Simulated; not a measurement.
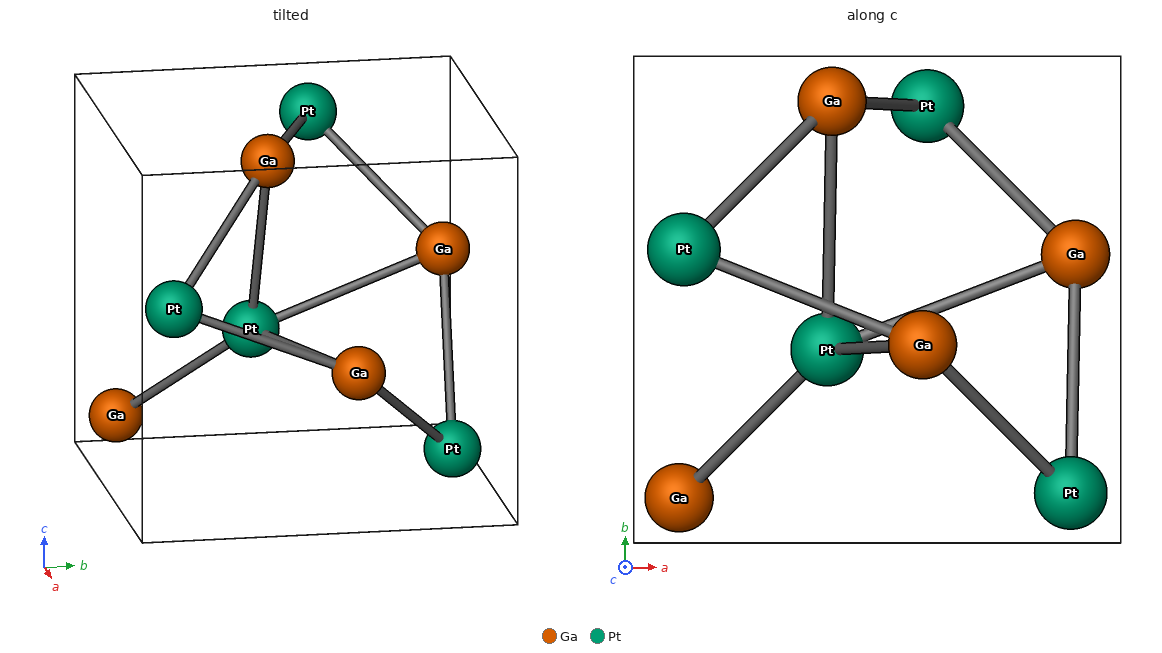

The crystal in a ball-and-stick representation, seen slightly off an axis and along the c axis. The box is the conventional unit cell; atoms on or close to its faces, edges and corners are drawn wherever they repeat. Cell: a = 4.97 Å, b = 4.97 Å, c = 4.97 Å, α = 90.00°, β = 90.00°, γ = 90.00°.

Provenance: a structure listed in the Materials Project. Earlier steps of the study may have refined or changed the cell and positions. It went into a calculation with the program.

### What structure is drawn here?

It has the composition GaPt. It is primitive cubic, space group P2_13 (No. 198). The cell has 8 atoms, namely 4 Ga, 4 Pt. Around each Ga lie seven Pt at about 2.6 to 2.7 Å. Each Pt has seven Ga at about 2.6 to 2.7 Å. The bonds build a three-dimensional framework.

Computational set-up: DFT PBE, scalar-relativistic, plane waves, PAW, cutoff 420 eV, k-point mesh 8×8×8, Gaussian smearing of 0.1 eV, no spin polarisation.

### Does it come out as a metal, or with a gap?

A metal: bands cross the Fermi level.

### Give the Bader charge of each element.

Ga +0.76 e; Pt -0.76 e.

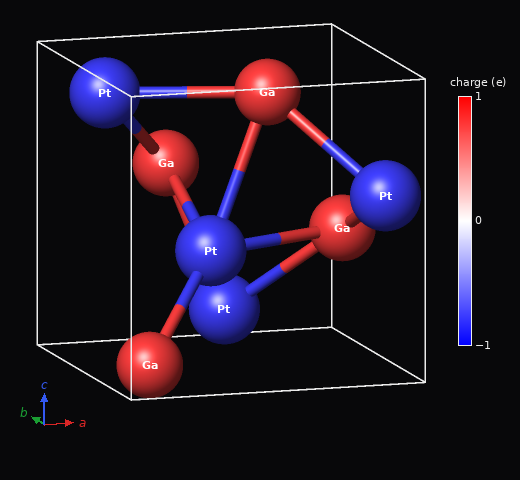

The atoms coloured by those charges. The run's cell of 8 atoms is drawn.

### Can this geometry be taken as optimised?

Yes. The largest force is 0.01 eV/Å. The pressure is 0.0 GPa, close to zero.

Time and hardware: the PBE single point behind this (8 atoms in its input) needed 9.3 min on one thread of Intel Xeon at 2.5 GHz (Skylake/Cascade Lake), with a peak memory of 0.86 GiB. Launch command: `dft run input.yaml --threads 1 --pin off --max-ram 2560MiB --backend cpu --events-out ev --progress --plain --runs-dir out`. The host was shared with other jobs. The program was a development build.
